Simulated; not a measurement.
Consider Ta.

```
CELL_PARAMETERS angstrom
3.30256 0.00000 0.00000
0.00000 3.30256 0.00000
0.00000 0.00000 3.30256
ATOMIC_POSITIONS crystal
Ta 0.00000 0.00000 0.00000
Ta 0.50000 0.50000 0.50000
```

Space group Im-3m; computed pressure about 5 GPa in this cell.

Method: Kohn-Sham DFT of a periodic cell, PBE0, built-in PAW.

### Predict the valence pseudo-density and electron localisation function between the atoms.

Ta–Ta (2.86 Å): the density is about 0.3 e/Å³ at the midpoint; the ELF is about 0.25 at the midpoint (no localised pair shows between them).

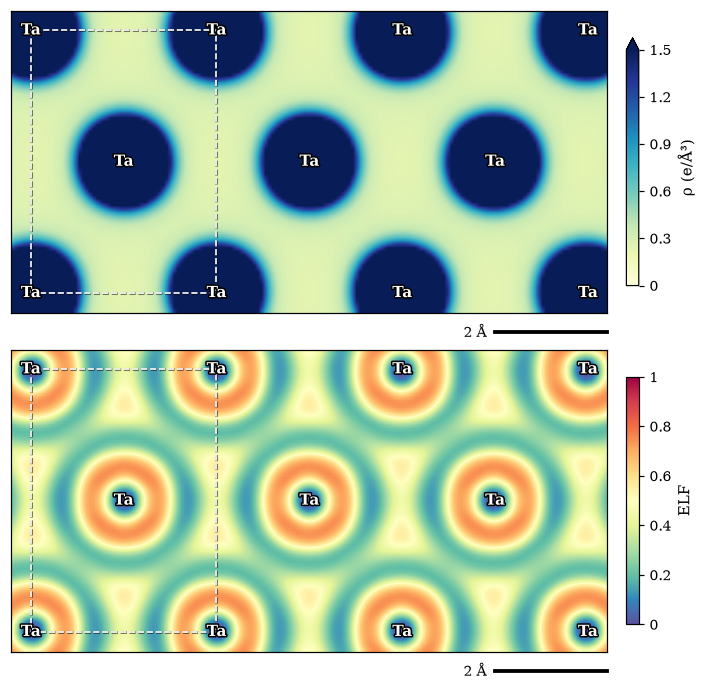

Computed valence pseudo-density and electron localisation function on the (011) plane of the conventional cell, in this order. 

Timing: the PBE0 single point behind this took 17 s on one NVIDIA H100 GPU, with 2 threads of AMD EPYC 7R13 (Zen 3). The host was shared, so the time is rough. The program was a development build.
